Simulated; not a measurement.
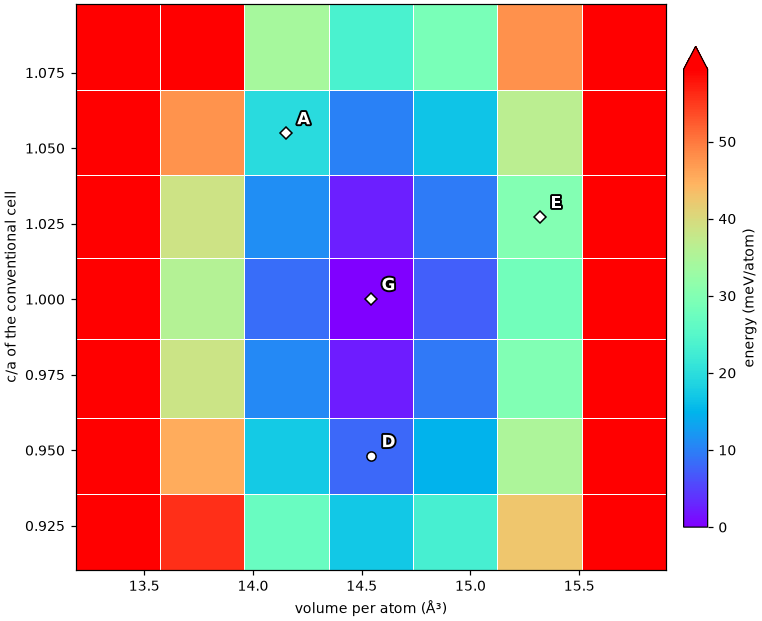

ZnPt3 (Pm-3m, No. 221; 4 atoms in the cell). The energy is mapped over volume and the cell's shape. First axis: volume per atom. Second axis: c/a of the conventional cell. Nothing is relaxed (symmetry fixes all fractional coordinates). The scan uses a 7 × 7 grid. Points are written as (first, second). Energies are in meV/atom, from the lowest grid point. Theory: DFT PBEsol, scalar-relativistic, plane waves, PAW. Settings: cutoff 520 eV, k-mesh 12×12×12, gaussian smearing 0.15 eV, no spin polarisation.

The picture shows one coloured cell a grid point, one colour for all values above the top of the scale, lettered points.

Q: Is A the lowest point of the computed grid?

A: No. A lies 20 meV/atom above the lowest grid point, which is at (14.542 Å³, 1.000).

Q: Which space group has the cell at each letter?

A: A: P4/mmm; D: P4/mmm; E: P4/mmm; G: Pm-3m.

The run behind this (4 atoms in its input) took 9.1 min of wall time on 2 threads of Arm Neoverse V2. Command: `dft run input.yaml --threads 2 --pin off --max-ram 4096MiB --backend cpu --events-out ev --progress --plain --runs-dir out`. The host was shared, and the program was a development build.
